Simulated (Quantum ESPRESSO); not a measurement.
**Single-point calculation of SiO$_{2}$**

- system: SiO$_{2}$ (R32, 9 atoms in the cell)
- method: Kohn-Sham DFT of a periodic cell, PBE, SSSP 1.3 efficiency PBE, no spin polarisation (Quantum ESPRESSO 7.5)

The structure derives from a Materials Project entry.

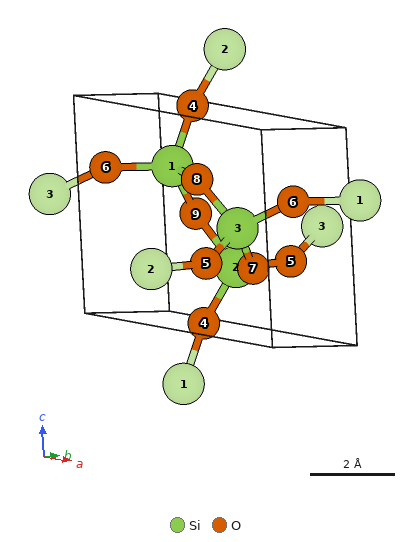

*The input geometry (ball-and-stick view of the cell of the calculation, seen at an oblique angle; neighbours outside the cell are drawn fainter; atoms are numbered from 1 in the order of the input).*

Near neighbours in the crystal (not all of them lie inside the picture): Si has 4 O at 1.61 to 1.62 Å; O has 2 Si at 1.61 to 1.62 Å.

### Key numbers

| quantity | value |
| --- | --- |
| outcome | converged |
| space group (tolerance 0.01 Å) | R32 (155) |
| electrons treated | 48 |
| free energy | −3880.5372 eV |
| Fermi energy | 4.726 eV |
| gap on the k-point mesh | 5.70 eV |
| pressure | 4.43 GPa |
| largest force (length of the vector) | 0.457 eV/Å |
| hardware | 1 thread of Arm Neoverse V2, 24 GiB of memory available, shared host |
| wall time | 94 s |
| peak memory | 0.63 GiB |

### Input
```
&CONTROL
  calculation = 'scf'
  prefix = 'pwscf'
  outdir = './tmp'
  pseudo_dir = './pseudo'
  tprnfor = .true.
  tstress = .true.
  disk_io = 'nowf'
/
&SYSTEM
  ibrav = 0
  nat = 9
  ntyp = 2
  ecutwfc = 55
  ecutrho = 440
  nbnd = 33
  occupations = 'smearing'
  smearing = 'fd'
  degauss = 0.00367493
/
&ELECTRONS
  conv_thr = 1.8d-09
  electron_maxstep = 120
  mixing_beta = 0.5
/
ATOMIC_SPECIES
Si    28.0850 Si.pbe-n-rrkjus_psl.1.0.0.UPF
O     15.9990 O.pbe-n-kjpaw_psl.0.1.UPF
CELL_PARAMETERS angstrom
   3.9755720963    2.2952976200    2.6165425814
  -3.9755720963    2.2952976200    2.6165425814
   0.0000000000   -4.5905952400    2.6165425814
ATOMIC_POSITIONS crystal
Si     0.2843290800    0.5000000000    0.7156709200
Si     0.5000000000    0.7156709200    0.2843290800
Si     0.7156709200    0.2843290800    0.5000000000
O      0.3335183350    0.6664816650    0.0000000000
O      0.6664816650    0.0000000000    0.3335183350
O      0.0000000000    0.3335183350    0.6664816650
O      0.6905117700    0.5000000000    0.3094882300
O      0.5000000000    0.3094882300    0.6905117700
O      0.3094882300    0.6905117700    0.5000000000
K_POINTS automatic
5 5 5 0 0 0
```

Launch command:
```bash
OMP_NUM_THREADS=1 pw.x -in pw.in > pw.out
```

### Output
```
This program is part of the open-source Quantum ESPRESSO suite
     for quantum simulation of materials; please cite
         "P. Giannozzi et al., J. Phys.:Condens. Matter 21 395502 (2009);
         "P. Giannozzi et al., J. Phys.:Condens. Matter 29 465901 (2017);
         "P. Giannozzi et al., J. Chem. Phys. 152 154105 (2020);
          URL
     in publications or presentations arising from this work. More details at

     file O.pbe-n-kjpaw_psl.0.1.UPF: wavefunction(s)  2P renormalized
     Message from routine setup:
     using ibrav=0 with symmetry is DISCOURAGED, use correct ibrav instead

     G-vector sticks info
     --------------------
     sticks:   dense  smooth     PW     G-vecs:    dense   smooth      PW
     Sum        3473    1737    495               150807    53255    8137

     Using Slab Decomposition

     bravais-lattice index     =            0
     lattice parameter (alat)  =       9.9852  a.u.
     unit-cell volume          =     966.7503 (a.u.)^3
     number of atoms/cell      =            9
     number of atomic types    =            2
     number of electrons       =        48.00
     number of Kohn-Sham states=           33
     kinetic-energy cutoff     =      55.0000  Ry
     charge density cutoff     =     440.0000  Ry
     scf convergence threshold =      1.8E-09
     mixing beta               =       0.5000
     number of iterations used =            8  plain     mixing
     Exchange-correlation= SLA  PW   PBX  PBC
                           (   1   4   3   4   0   0   0)

     celldm(1)=   9.985170  celldm(2)=   0.000000  celldm(3)=   0.000000
     celldm(4)=   0.000000  celldm(5)=   0.000000  celldm(6)=   0.000000

     crystal axes: (cart. coord. in units of alat)
               a(1) = (   0.752390   0.434393   0.495189 )
               a(2) = (  -0.752390   0.434393   0.495189 )
               a(3) = (   0.000000  -0.868785   0.495189 )

     reciprocal axes: (cart. coord. in units 2 pi/alat)
               b(1) = (  0.664549  0.383678  0.673143 )
               b(2) = ( -0.664549  0.383678  0.673143 )
               b(3) = (  0.000000 -0.767355  0.673143 )

     PseudoPot. # 1 for Si read from file:
     Si.pbe-n-rrkjus_psl.1.0.0.UPF
     Pseudo is Ultrasoft + core correction, Zval =  4.0
     Generated using "atomic" code by A. Dal Corso  v.5.1
     Using radial grid of 1141 points,  6 beta functions with:
                l(1) =   0
                l(2) =   0
                l(3) =   1
                l(4) =   1
                l(5) =   2
                l(6) =   2
     Q(r) pseudized with 0 coefficients

     PseudoPot. # 2 for O  read from file:
     O.pbe-n-kjpaw_psl.0.1.UPF
     Pseudo is Projector augmented-wave + core cor, Zval =  6.0
     Generated using "atomic" code by A. Dal Corso  v.5.0.99 svn rev. 10869
     Shape of augmentation charge: BESSEL
     Using radial grid of 1095 points,  4 beta functions with:
                l(1) =   0
                l(2) =   0
                l(3) =   1
                l(4) =   1
     Q(r) pseudized with 0 coefficients

     atomic species   valence    mass     pseudopotential
     Si                4.00    28.08500     Si( 1.00)
     O                 6.00    15.99900     O ( 1.00)

      6 Sym. Ops. (no inversion) found

   Cartesian axes

     site n.     atom                  positions (alat units)
         1        Si     tau(   1) = (  -0.1622686  -0.2810575   0.7427838  )
         2        Si     tau(   2) = (  -0.1622686   0.2810575   0.7427838  )
         3        Si     tau(   3) = (   0.3245373   0.0000000   0.7427838  )
         4        O      tau(   4) = (  -0.2505183   0.4343926   0.4951892  )
         5        O      tau(   5) = (   0.5014541  -0.0002411   0.4951892  )
         6        O      tau(   6) = (  -0.2509359  -0.4341515   0.4951892  )
         7        O      tau(   7) = (   0.1433392   0.2482707   0.7427838  )
         8        O      tau(   8) = (   0.1433392  -0.2482707   0.7427838  )
         9        O      tau(   9) = (  -0.2866783   0.0000000   0.7427838  )

     number of k points=    19  Fermi-Dirac smearing, width (Ry)=  0.0037
                       cart. coord. in units 2pi/alat
        k(    1) = (   0.0000000   0.0000000   0.0000000), wk =   0.0160000
        k(    2) = (   0.0000000  -0.1534710   0.1346287), wk =   0.0960000
        k(    3) = (   0.0000000  -0.3069420   0.2692573), wk =   0.0960000
        k(    4) = (  -0.1329098  -0.0767355   0.2692573), wk =   0.0960000
        k(    5) = (  -0.1329098  -0.2302065   0.4038860), wk =   0.1920000
        k(    6) = (  -0.1329098   0.3836775  -0.1346287), wk =   0.1920000
        k(    7) = (  -0.1329098   0.2302065   0.0000000), wk =   0.0960000
        k(    8) = (  -0.2658196  -0.1534710   0.5385147), wk =   0.0960000
        k(    9) = (  -0.2658196   0.4604130  -0.0000000), wk =   0.0960000
        k(   10) = (   0.0000000   0.0000000   0.4038860), wk =   0.0320000
        k(   11) = (   0.0000000  -0.1534710   0.5385147), wk =   0.0960000
        k(   12) = (   0.0000000   0.4604130  -0.0000000), wk =   0.0960000
        k(   13) = (   0.0000000   0.3069420   0.1346287), wk =   0.0960000
        k(   14) = (  -0.1329098  -0.0767355   0.6731433), wk =   0.0960000
        k(   15) = (  -0.1329098   0.5371485   0.1346287), wk =   0.1920000
        k(   16) = (  -0.1329098   0.3836775   0.2692573), wk =   0.1920000
        k(   17) = (   0.3987294   0.2302065  -0.4038860), wk =   0.0960000
        k(   18) = (   0.0000000   0.0000000   0.8077720), wk =   0.0320000
        k(   19) = (   0.0000000   0.6138840   0.2692573), wk =   0.0960000

     Dense  grid:   150807 G-vectors     FFT dimensions: (  72,  72,  72)

     Smooth grid:    53255 G-vectors     FFT dimensions: (  48,  48,  48)

     Initial potential from superposition of free atoms

     starting charge      47.9983, renormalised to      48.0000
     Starting wfcs are   36 randomized atomic wfcs

     Self-consistent Calculation

     iteration #  1     ecut=    55.00 Ry     beta= 0.50
     Davidson diagonalization with overlap
     ethr =  1.00E-02,  avg # of iterations =  3.7

     total energy              =    -284.47135923 Ry
     estimated scf accuracy    <       2.33780756 Ry

     iteration #  2     ecut=    55.00 Ry     beta= 0.50
     Davidson diagonalization with overlap
     ethr =  4.87E-03,  avg # of iterations =  2.0

     total energy              =    -285.19000749 Ry
     estimated scf accuracy    <       0.24186236 Ry

     iteration #  3     ecut=    55.00 Ry     beta= 0.50
     Davidson diagonalization with overlap
     ethr =  5.04E-04,  avg # of iterations =  6.7

     total energy              =    -285.20828245 Ry
     estimated scf accuracy    <       0.02818768 Ry

     iteration #  4     ecut=    55.00 Ry     beta= 0.50
     Davidson diagonalization with overlap
     c_bands:  1 eigenvalues not converged
     ethr =  5.87E-05,  avg # of iterations =  9.9

     total energy              =    -285.21291695 Ry
     estimated scf accuracy    <       0.01486892 Ry

     iteration #  5     ecut=    55.00 Ry     beta= 0.50
     Davidson diagonalization with overlap
     ethr =  3.10E-05,  avg # of iterations =  3.6

     total energy              =    -285.21389394 Ry
     estimated scf accuracy    <       0.00119086 Ry

     iteration #  6     ecut=    55.00 Ry     beta= 0.50
     Davidson diagonalization with overlap
     c_bands:  1 eigenvalues not converged
     c_bands:  1 eigenvalues not converged
     ethr =  2.48E-06,  avg # of iterations = 10.3

     total energy              =    -285.21421248 Ry
     estimated scf accuracy    <       0.00002875 Ry

     iteration #  7     ecut=    55.00 Ry     beta= 0.50
     Davidson diagonalization with overlap
     ethr =  5.99E-08,  avg # of iterations =  3.2

     total energy              =    -285.21422525 Ry
     estimated scf accuracy    <       0.00000219 Ry

     iteration #  8     ecut=    55.00 Ry     beta= 0.50
     Davidson diagonalization with overlap
     ethr =  4.55E-09,  avg # of iterations =  2.0

     total energy              =    -285.21422584 Ry
     estimated scf accuracy    <       0.00000058 Ry

     iteration #  9     ecut=    55.00 Ry     beta= 0.50
     Davidson diagonalization with overlap
     ethr =  1.21E-09,  avg # of iterations =  2.0

     total energy              =    -285.21422589 Ry
     estimated scf accuracy    <       0.00000005 Ry

     iteration # 10     ecut=    55.00 Ry     beta= 0.50
     Davidson diagonalization with overlap
     ethr =  1.07E-10,  avg # of iterations =  2.0

     total energy              =    -285.21422590 Ry
     estimated scf accuracy    <          7.5E-09 Ry

     iteration # 11     ecut=    55.00 Ry     beta= 0.50
     Davidson diagonalization with overlap
     ethr =  1.56E-11,  avg # of iterations =  2.4

     End of self-consistent calculation

          k = 0.0000 0.0000 0.0000 (  6677 PWs)   bands (ev):

   -19.0202 -17.4641 -17.4641 -17.0391 -16.8764 -16.8764  -7.9225  -7.9225
    -5.2862  -4.5894  -4.5894  -4.2000  -3.3547  -2.2435  -2.2435  -1.4753
    -1.4122  -1.4122  -1.3508  -0.4771  -0.4771  -0.0149  -0.0149   0.3218
     6.0477   9.6429   9.6808   9.8419   9.8420  10.6000  10.6001  11.5195
    11.5504

          k = 0.0000-0.1535 0.1346 (  6668 PWs)   bands (ev):

   -18.9530 -17.7502 -17.2799 -17.0232 -16.9199 -16.8328  -8.2403  -7.4074
    -5.2831  -4.7026  -4.5415  -4.2618  -3.3355  -2.2958  -2.1517  -1.6719
    -1.4157  -1.3981  -1.2912  -0.5255  -0.4632  -0.2529   0.1277   0.2444
     6.4182   9.2785   9.5953   9.9804  10.1124  10.5585  10.9005  11.3687
    11.4884

          k = 0.0000-0.3069 0.2693 (  6642 PWs)   bands (ev):

   -18.8080 -18.0278 -17.2109 -16.9859 -16.9281 -16.8288  -8.3817  -6.8581
    -5.3471  -4.8326  -4.5221  -4.3803  -3.3094  -2.3492  -2.0456  -1.9390
    -1.3636  -1.3313  -1.2651  -0.6511  -0.5044  -0.4335   0.0696   0.2761
     7.3190   8.5104   9.2728  10.0157  10.6159  10.8315  11.3808  11.4680
    11.6149

          k =-0.1329-0.0767 0.2693 (  6650 PWs)   bands (ev):

   -18.8593 -17.9610 -17.1960 -16.9813 -16.9697 -16.8072  -8.4103  -6.9615
    -5.4092  -4.6939  -4.4649  -4.4160  -3.3281  -2.2919  -2.0671  -1.8580
    -1.4335  -1.3796  -1.2314  -0.5831  -0.4754  -0.4008   0.0582   0.2666
     6.8585   9.1338   9.5639   9.9471  10.2866  10.7012  10.9737  11.3384
    11.5580

          k =-0.1329-0.2302 0.4039 (  6656 PWs)   bands (ev):

   -18.7172 -18.1186 -17.2706 -16.9925 -16.8995 -16.8159  -8.3248  -6.6166
    -5.5505  -4.8070  -4.5573  -4.4077  -3.3123  -2.3589  -2.1130  -1.9164
    -1.4340  -1.3531  -1.0979  -0.6835  -0.5842  -0.4173  -0.0616   0.2778
     7.7449   8.4995   9.3233   9.9585  10.4333  10.9159  11.2192  11.6421
    11.7447

          k =-0.1329 0.3837-0.1346 (  6670 PWs)   bands (ev):

   -18.7742 -17.9622 -17.3821 -17.0037 -16.8640 -16.8376  -8.1000  -7.0105
    -5.2758  -4.9438  -4.6691  -4.2824  -3.3021  -2.4063  -2.0541  -1.9824
    -1.4334  -1.3203  -1.1421  -0.6337  -0.5296  -0.3551  -0.0507   0.2257
     7.4348   8.7858   9.3252   9.9999  10.3470  10.7211  11.2919  11.6206
    11.7931

          k =-0.1329 0.2302 0.0000 (  6650 PWs)   bands (ev):

   -18.9134 -17.6582 -17.4847 -17.0177 -16.8600 -16.8559  -7.8836  -7.6251
    -5.1759  -4.8228  -4.6790  -4.2036  -3.3173  -2.3349  -2.1754  -1.7482
    -1.4347  -1.3092  -1.2866  -0.5209  -0.5010  -0.1335  -0.0757   0.2352
     6.6529   9.2808   9.5286  10.0229  10.1656  10.3894  11.1861  11.3578
    11.5565

          k =-0.2658-0.1535 0.5385 (  6671 PWs)   bands (ev):

   -18.5893 -18.1666 -17.4324 -16.9980 -16.8569 -16.8200  -8.0258  -6.5418
    -5.7025  -4.9088  -4.6456  -4.3592  -3.3089  -2.4713  -2.1466  -1.9030
    -1.4692  -1.3944  -0.9037  -0.7227  -0.6197  -0.4488  -0.1388   0.2204
     8.4820   8.5381   9.1009   9.8464  10.1963  10.7914  11.4475  11.8898
    11.9440

          k =-0.2658 0.4604-0.0000 (  6682 PWs)   bands (ev):

   -18.6498 -18.0267 -17.5160 -17.0010 -16.8400 -16.8354  -7.8192  -6.9381
    -5.4206  -4.9965  -4.7345  -4.2826  -3.2987  -2.5015  -2.0894  -1.9733
    -1.4630  -1.3804  -0.9840  -0.6510  -0.5853  -0.4065  -0.1124   0.1796
     7.9499   9.0761   9.2252   9.7190  10.1555  10.7174  11.6139  11.7937
    12.0506

          k = 0.0000 0.0000 0.4039 (  6642 PWs)   bands (ev):

   -18.7411 -18.1357 -17.1829 -17.0232 -16.9248 -16.7858  -8.4429  -6.5525
    -5.6533  -4.6877  -4.5439  -4.4073  -3.3473  -2.2569  -2.2108  -1.9043
    -1.3990  -1.3126  -1.1226  -0.6830  -0.5182  -0.4128  -0.1292   0.3431
     7.3542   9.0755   9.4360   9.9420  10.2967  10.5607  11.0388  11.5603
    11.6194

          k = 0.0000-0.1535 0.5385 (  6656 PWs)   bands (ev):

   -18.6135 -18.1967 -17.3490 -17.0103 -16.8773 -16.7958  -8.1711  -6.4630
    -5.7431  -4.8828  -4.5833  -4.3676  -3.3461  -2.4132  -2.1744  -1.9203
    -1.4202  -1.3548  -0.9195  -0.7096  -0.6213  -0.3538  -0.2572   0.2790
     8.2346   8.5457   9.2820   9.9544  10.2373  10.6508  11.1181  11.7657
    11.7692

          k = 0.0000 0.4604-0.0000 (  6669 PWs)   bands (ev):

   -18.7202 -17.9296 -17.5200 -17.0056 -16.8584 -16.8203  -7.8136  -7.1339
    -5.2601  -5.0264  -4.7433  -4.2512  -3.3104  -2.4363  -2.0624  -2.0145
    -1.4922  -1.2902  -1.0579  -0.6143  -0.5695  -0.2604  -0.2080   0.1607
     7.6179   9.0974   9.3711  10.0864  10.2365  10.4367  11.1914  11.6357
    12.1101

          k = 0.0000 0.3069 0.1346 (  6648 PWs)   bands (ev):

   -18.8450 -17.7972 -17.4587 -17.0014 -16.8849 -16.8252  -8.0049  -7.2926
    -5.2340  -4.8664  -4.6675  -4.2558  -3.3033  -2.3379  -2.1386  -1.8185
    -1.5134  -1.2875  -1.2278  -0.5519  -0.5026  -0.3047   0.0221   0.1061
     6.9790   9.2378   9.7733   9.9313  10.1197  10.5124  11.0720  11.4286
    11.7116

          k =-0.1329-0.0767 0.6731 (  6653 PWs)   bands (ev):

   -18.4880 -18.1997 -17.5442 -17.0015 -16.8602 -16.7998  -7.7629  -6.6230
    -5.7514  -4.9958  -4.6583  -4.3333  -3.3428  -2.4929  -2.1520  -1.9260
    -1.4941  -1.3618  -0.8171  -0.6748  -0.6341  -0.4726  -0.2517   0.1337
     8.6374   9.0045   9.1374   9.8856  10.1606  10.5147  11.1844  12.0239
    12.0624

          k =-0.1329 0.5371 0.1346 (  6652 PWs)   bands (ev):

   -18.5743 -18.0250 -17.6327 -16.9936 -16.8516 -16.8195  -7.6495  -6.8805
    -5.5599  -5.0024  -4.7216  -4.3144  -3.2967  -2.4738  -2.0728  -1.9863
    -1.5883  -1.2666  -0.9430  -0.6435  -0.5852  -0.4847  -0.1615  -0.0046
     8.1915   9.1619   9.5015   9.8689  10.2645  10.6491  11.2629  11.8244
    12.1116

          k =-0.1329 0.3837 0.2693 (  6649 PWs)   bands (ev):

   -18.6932 -18.0331 -17.4374 -16.9845 -16.8734 -16.8265  -8.0814  -6.7544
    -5.4970  -4.8954  -4.5956  -4.3925  -3.2835  -2.3777  -2.0491  -1.9579
    -1.5720  -1.2486  -1.1195  -0.6389  -0.5313  -0.4826  -0.0669   0.0832
     7.7831   8.7432   9.6272   9.9052  10.5166  10.8035  11.1185  11.6784
    11.8991

          k = 0.3987 0.2302-0.4039 (  6668 PWs)   bands (ev):

   -18.5400 -18.1182 -17.5704 -16.9857 -16.8465 -16.8321  -7.8564  -6.4869
    -5.8135  -4.9500  -4.5703  -4.4475  -3.2798  -2.4297  -2.0795  -1.9468
    -1.6480  -1.2267  -0.9217  -0.6964  -0.6062  -0.5309  -0.1800  -0.0128
     8.4908   8.7424   9.4165  10.2103  10.2836  10.8344  11.2338  11.7248
    12.1934

          k = 0.0000 0.0000 0.8078 (  6657 PWs)   bands (ev):

   -18.2750 -18.2314 -17.7827 -16.9932 -16.8529 -16.8058  -7.1882  -6.8876
    -5.8462  -5.0900  -4.6741  -4.3384  -3.3354  -2.4936  -2.1143  -1.9611
    -1.6437  -1.2091  -0.6863  -0.6256  -0.6255  -0.6086  -0.4172  -0.1163
     8.9771   9.2240   9.5412  10.2121  10.3055  10.3652  10.7535  12.1575
    12.2689

          k = 0.0000 0.6139 0.2693 (  6675 PWs)   bands (ev):

   -18.3882 -18.0569 -17.8415 -16.9872 -16.8428 -16.8242  -7.3981  -6.5806
    -5.9645  -5.0784  -4.5874  -4.4170  -3.2916  -2.4575  -2.0466  -2.0096
    -1.7332  -1.0203  -0.8901  -0.6333  -0.6093  -0.5604  -0.3825  -0.2457
     8.7428   9.2459   9.8232   9.9779  10.5112  10.7110  10.9604  11.6056
    12.3076

     the Fermi energy is     4.7257 ev

!    total energy              =    -285.21422590 Ry
     estimated scf accuracy    <          1.3E-09 Ry
     smearing contrib. (-TS)   =      -0.00000000 Ry
     internal energy E=F+TS    =    -285.21422590 Ry

     The total energy is F=E-TS. E is the sum of the following terms:
     one-electron contribution =    -167.97780735 Ry
     hartree contribution      =     106.60329206 Ry
     xc contribution           =     -64.41906810 Ry
     ewald contribution        =    -102.43559563 Ry
     one-center paw contrib.   =     -56.98504688 Ry

     convergence has been achieved in  11 iterations

     Forces acting on atoms (cartesian axes, Ry/au):

     atom    1 type  1   force =     0.00280257    0.00485420    0.00000000
     atom    2 type  1   force =     0.00280257   -0.00485420   -0.00000000
     atom    3 type  1   force =    -0.00560515   -0.00000000    0.00000000
     atom    4 type  2   force =    -0.01313922    0.00000000    0.00000000
     atom    5 type  2   force =     0.00656961    0.01137889    0.00000000
     atom    6 type  2   force =     0.00656961   -0.01137889   -0.00000000
     atom    7 type  2   force =     0.00888465    0.01538867    0.00000000
     atom    8 type  2   force =     0.00888465   -0.01538867   -0.00000000
     atom    9 type  2   force =    -0.01776931   -0.00000000   -0.00000000

     Total force =     0.039489     Total SCF correction =     0.000084

     Computing stress (Cartesian axis) and pressure

          total   stress  (Ry/bohr**3)                   (kbar)     P=       44.27
   0.00029471  -0.00000000   0.00000000           43.35       -0.00        0.00
   0.00000000   0.00029471  -0.00000000            0.00       43.35       -0.00
   0.00000000   0.00000000   0.00031335            0.00        0.00       46.10

=------------------------------------------------------------------------------=
   JOB DONE.
=------------------------------------------------------------------------------=
```

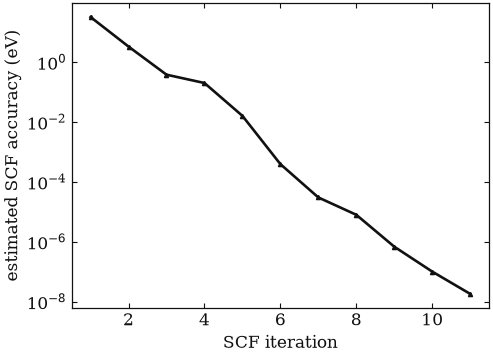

*Convergence of the self-consistent field: estimated SCF accuracy against the iteration.*

The field takes 11 iterations in all.

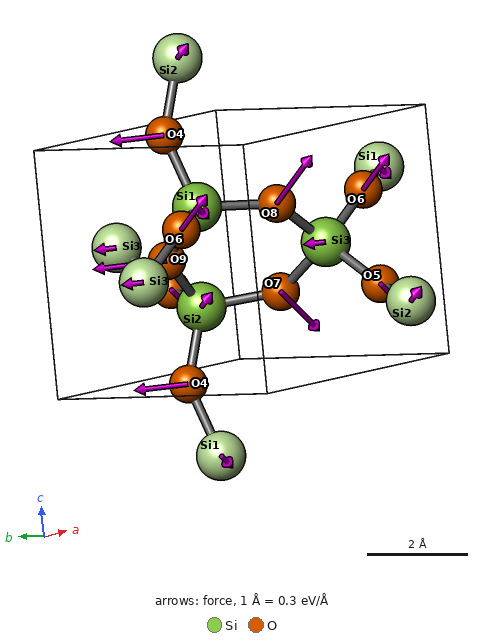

*Forces on the atoms as pink arrows (ball-and-stick view of the cell of the calculation, seen at an oblique angle; neighbours outside the cell are drawn fainter; atoms are numbered from 1 in the order of the input).*

The largest act on O7, O8, O9 (0.46 eV/Å); O4, O5, O6 (0.34 eV/Å); all 3 Si atoms (0.14 eV/Å). The geometry is not a stationary point of this energy.
